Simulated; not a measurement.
# Single-point calculation, with input and output: MnSn2 (part 2 of 2)

Continued. System: MnSn2 (I4/mcm, 6 atoms in the cell). Method: DFT r2SCAN, scalar-relativistic, plane waves, PAW, spin-polarised; cutoff 500 eV, 8×8×8 k-mesh, Gaussian smearing of 0.1 eV, collinear spins. The structure derives from an entry of the Crystallography Open Database. It belongs to a series of runs on one base structure; here: small parallel starting moments.

```
this state was not tested for a lower state beside it, because the mixer in use, unlike msr1, does not test its closes by its own steps (another_mixer; see scf.mixing.algorithm and scf.lower_state_search)
SCF converged after 29 iterations
Magnetization: 5.5423 μB (45.7711 up, 40.2289 down)
Absolute magnetization: 7.6120 μB (∫|ρ↑−ρ↓|, with the PAW one-centre terms)
Spin contamination: 0.8211 ħ² per cell (⟨S²⟩ above its minimum at these occupations)
Per-site moments (μB) at R_I (Å): [(3.2030644750197728, 1.11890625), (3.203064475019773, 1.11890625), (-0.12332786681954112, 1.1734237188262782), (-0.12332786681954062, 1.1734237188262782), (-0.12332786681954175, 1.1734237188262777), (-0.12332786681954049, 1.1734237188262782)]
Free energy (F): -31962.236547 eV
Harris-Foulkes:  -31962.236547 eV  (|F-HF|=9.53e-9)
Internal energy: -31962.220110 eV  (E = F + TS)
E sigma→0 (E₀):  -31962.228329 eV
Entropy (-TS):   -0.016437 eV (-2.740 meV/atom)
Fermi energy:    13.849424 eV
--- Per-component energies (eV) ---
  E_band       = -736.698540
  E_kinetic    = 1361.239329
  E_local      = -7148.683148  (includes V_loc(G=0)·N_el)
  E_nonlocal   = 366.566051
  E_hartree    = 3741.382105
  E_xc         = -1718.222114
  E_vxc        = -741.813388  (∫ρ·V_xc dr)
  E_paw        = -19270.509998  (= ΣΔE_a)
  E_vpaw       = -2105.547356  (= ΣTr[D̂ρ^β])
  E_aug_tail   = -0.000010  (compensation charges beyond the density's cutoff)
  E_vtau       = 48.773483  (kinetic-family band-sum trace: ∫τ·v_τ [+ j·A + Jᵃ·Aᵃ] dr)
  E_ewald      = -9296.367519
  E_core_change = 2.375193  (= ΣΔE_core)
  E_smearing   = -0.016437  (= −TS)
  E_closure    = -0.000000  (closes the sum)
  Σ components = -31962.236547   (vs F -31962.236547, Δ=0.00e0)
--- Forces (eV/Å), atoms counted from 1 ---
  atom   1  Mn     0.00000000    -0.00000000     0.00000000
  atom   2  Mn     0.00000000     0.00000000    -0.00000000
  atom   3  Sn     0.23569570     0.23569570     0.00000000
  atom   4  Sn    -0.23569570     0.23569570    -0.00000000
  atom   5  Sn    -0.23569570    -0.23569570    -0.00000000
  atom   6  Sn     0.23569570    -0.23569570     0.00000000
  max |Σ_I F_I| component: 1.39e-16 eV/Å
--- Stress (GPa, compression-positive) ---
        2.116125       0.000000       0.000000
        0.000000       2.116125      -0.000000
        0.000000      -0.000000       0.897329
  P = ⅓ Tr σ = 1.7099 GPa (17.099 kbar)
--- Band table (eV; the first three rows and the last of 118) ---
  k-point 0 ↑: bands = ["-70.3282", "-70.3121", "-37.9230", "-37.9230", "-37.9070", "-37.9070", "-37.6993", "-37.5403", "-8.4190", "-8.3963", "-8.3763", "-8.3705", "-8.3498", "-8.3498", "-8.3492", "-8.3492", "-8.3026", "-8.2718", "-8.2385", "-8.2385", "-8.2372", "-8.2197", "-8.2184", "-8.2157", "-8.2157", "-8.1613", "-8.1570", "-8.1570", "1.8537", "7.1520", "8.2802", "8.2802", "10.0122", "10.0122", "10.1083", "10.4892", "10.5031", "10.5336", "11.3880", "11.5355", "11.5866", "11.5866", "11.9963", "12.0180", "12.0180", "12.1606", "13.2236", "13.5178", "13.5178", "13.7033", "16.7081", "18.2905", "18.4742"]
  k-point 1 ↑: bands = ["-70.3282", "-70.3121", "-37.9231", "-37.9230", "-37.9070", "-37.9070", "-37.6993", "-37.5403", "-8.4276", "-8.4033", "-8.3952", "-8.3722", "-8.3494", "-8.3462", "-8.3443", "-8.3265", "-8.2937", "-8.2698", "-8.2493", "-8.2435", "-8.2382", "-8.2158", "-8.2152", "-8.2120", "-8.2106", "-8.1746", "-8.1573", "-8.1473", "1.9697", "6.8501", "7.9982", "8.3237", "9.4965", "9.9769", "10.4364", "10.5136", "10.6704", "10.7451", "10.9023", "11.4263", "11.5380", "11.7152", "11.9279", "11.9929", "11.9943", "12.6412", "13.4071", "13.7478", "14.0650", "14.1536", "16.8423", "16.9771", "17.3402"]
  k-point 2 ↑: bands = ["-70.3282", "-70.3121", "-37.9232", "-37.9230", "-37.9070", "-37.9070", "-37.6994", "-37.5403", "-8.4472", "-8.4237", "-8.4066", "-8.3618", "-8.3489", "-8.3429", "-8.3388", "-8.3025", "-8.2901", "-8.2682", "-8.2523", "-8.2514", "-8.2379", "-8.2154", "-8.2144", "-8.2022", "-8.1955", "-8.1883", "-8.1573", "-8.1433", "2.3143", "5.9312", "7.6548", "8.4413", "9.4625", "9.9355", "10.2793", "10.3347", "10.6193", "10.9149", "11.1572", "11.1731", "11.2107", "11.5339", "11.9643", "11.9827", "11.9961", "13.3996", "13.8724", "14.6519", "14.7914", "15.1880", "16.2403", "16.7331", "17.3047"]
  k-point 58 ↓: bands = ["-65.8511", "-65.8306", "-33.4159", "-33.4159", "-33.3946", "-33.3946", "-33.3707", "-33.1649", "-8.5006", "-8.4808", "-8.4786", "-8.4156", "-8.3553", "-8.3553", "-8.3272", "-8.3272", "-8.3181", "-8.3181", "-8.3105", "-8.2821", "-8.2559", "-8.2309", "-8.2263", "-8.2091", "-8.2087", "-8.2087", "-8.1942", "-8.1942", "4.8890", "4.9153", "4.9153", "6.6404", "7.5004", "8.1426", "12.0071", "12.0071", "12.8131", "13.5673", "13.9036", "14.0395", "15.1148", "15.2735", "15.4373", "15.9849", "15.9849", "16.6367", "16.6865", "16.6865", "17.8460", "17.9498", "17.9498", "18.9625", "18.9625"]
--- Löwdin populations: 6 sites ---
  site symbol       q [e]    m [muB]
     0     Mn     14.4039     3.3611
     1     Mn     14.4039     3.3611
     2     Sn     14.1953    -0.2842
     3     Sn     14.1953    -0.2842
     4     Sn     14.1953    -0.2842
     5     Sn     14.1953    -0.2842
  spilling = 0.004779 (of n_electrons = 86.000000)
```

### File populations.tsv
```
# site	symbol	l	j	q_up	q_dn
# orbitals = lowdin
# n_electrons = 86.000000
# spilling = 0.004779
0	Mn	0_3S	-	0.998814	0.999051
0	Mn	0_4S	-	0.278639	0.250864
0	Mn	1_3P	-	2.997558	2.997818
0	Mn	2_3D	-	4.607471	1.273646
1	Mn	0_3S	-	0.998814	0.999051
1	Mn	0_4S	-	0.278639	0.250864
1	Mn	1_3P	-	2.997558	2.997818
1	Mn	2_3D	-	4.607471	1.273646
2	Sn	0_5S	-	0.764261	0.792135
2	Sn	1_5P	-	1.194402	1.451845
2	Sn	2_4D	-	4.996898	4.995775
3	Sn	0_5S	-	0.764261	0.792135
3	Sn	1_5P	-	1.194402	1.451845
3	Sn	2_4D	-	4.996898	4.995775
4	Sn	0_5S	-	0.764261	0.792135
4	Sn	1_5P	-	1.194402	1.451845
4	Sn	2_4D	-	4.996898	4.995775
5	Sn	0_5S	-	0.764261	0.792135
5	Sn	1_5P	-	1.194402	1.451845
5	Sn	2_4D	-	4.996898	4.995775
```

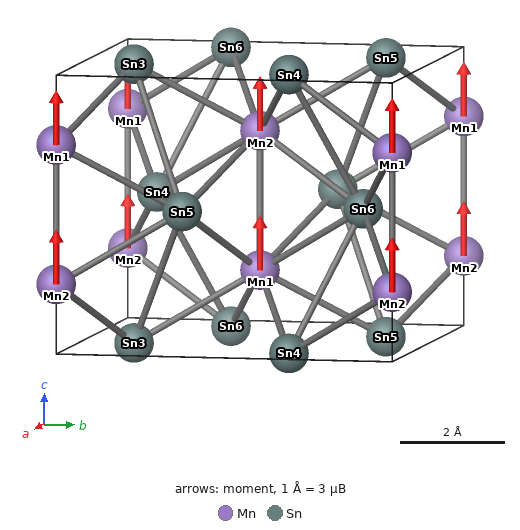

Magnetic moments of the sites as red arrows (ball-and-stick view of the cell 2 times as large as that of the calculation, set on its symmetry axes, seen slightly off an axis; atoms are numbered from 1 in the order of the input); small moments hardly show. The run is collinear, so the axis drawn is arbitrary. Site moments: Mn1, Mn2 (3.20 μB); all 4 Sn atoms (−0.12 μB). They are counted near the atoms and needn't add up to the moment of the cell.

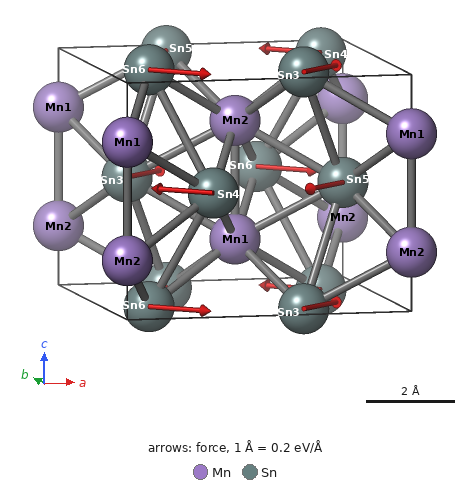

Forces on the atoms as red arrows (ball-and-stick view of the cell 2 times as large as that of the calculation, set on its symmetry axes, seen slightly off an axis; atoms are numbered from 1 in the order of the input). The largest act on all 4 Sn atoms (0.33 eV/Å). The geometry is not a stationary point of this energy.

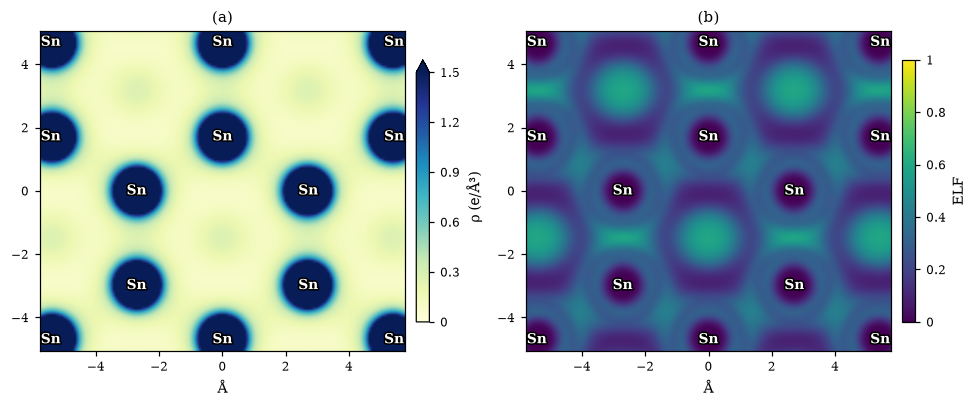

(a) valence pseudo-density; (b) ELF on the (11̄0) plane of the conventional cell. Sn–Sn (2.99 Å): the density is about 0.27 e/Å³ at the midpoint; the ELF is about 0.60 at the midpoint, which marks metallic bonding. Sn–Sn (3.21 Å): the density is about 0.2 e/Å³ at the midpoint; the ELF is about 0.45 at the midpoint, as expected for nearly free electrons, as in a simple metal. Away from the nuclei the density in this plane falls to 0.08 e/Å³ at its lowest. The plotted fields are those of the smooth pseudo-waves, so they aren't physical inside the PAW spheres.

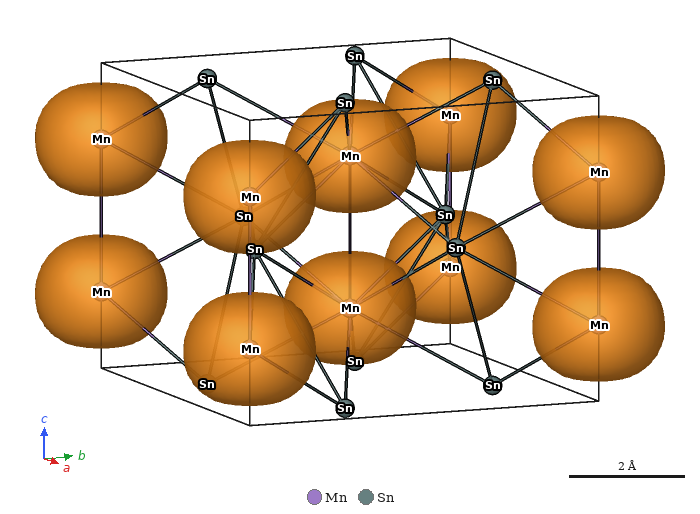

Isosurface of the spin density (up minus down) at +0.06 e/Å³ (orange), seen slightly off an axis. Sticks mark near contacts. The outline is the cell set on symmetry axes. The cell of the calculation (6 atoms) carries 5.5 μB net.

This output came from the following input.

### The input
```yaml
crystal:
  lattice:
    - [-3.323, 3.323, 2.7125]
    - [3.323, -3.323, 2.7125]
    - [3.323, 3.323, -2.7125]
  atoms:
    - { symbol: Mn, position: [0.75, 0.75, 0.0], spin: 0.5 }
    - { symbol: Mn, position: [0.25, 0.25, 0.0], spin: 0.5 }
    - { symbol: Sn, position: [0.159, 0.659, 0.818] }
    - { symbol: Sn, position: [0.659, 0.841, 0.5] }
    - { symbol: Sn, position: [0.841, 0.341, 0.182] }
    - { symbol: Sn, position: [0.341, 0.159, 0.5] }
basis:
  ecutwfc: 500
kpoints:
  mp_grid: { grid: [8, 8, 8] }
hamiltonian:
  xc: r2scan
scf:
  occupations: { method: gaussian, width: 0.1 }
  lower_state_search: "off"
output:
  forces: true
  stress: true
  eigenvalues: true
  populations: true
  write_density: true
  write_potential: true
  elf: true
  volumetric_format: npy
magnetization:
  spin_polarized: true
```

Launched with:
```bash
dft run input.yaml --threads 1 --pin off --max-ram 2560MiB --backend cpu --events-out ev --progress --plain --runs-dir out
```

### Results in brief

```tsv
quantity	value
outcome	converged
space group (tolerance 0.01 Å)	I4/mcm (140)
electrons treated	86
free energy	−31962.2365 eV
Fermi energy	13.849 eV
gap on the k-point mesh	none (metallic)
net moment of the cell	5.54 μB
integrated absolute moment	7.61 μB
pressure	1.71 GPa
largest force (length of the vector)	0.333 eV/Å
hardware	1 thread of Arm Neoverse V1, 24 GiB of memory available, shared host
wall time	7 min
peak memory	1.1 GiB
```

The electronic state found may not be the lowest one. The program warns: no lower state was ruled out.
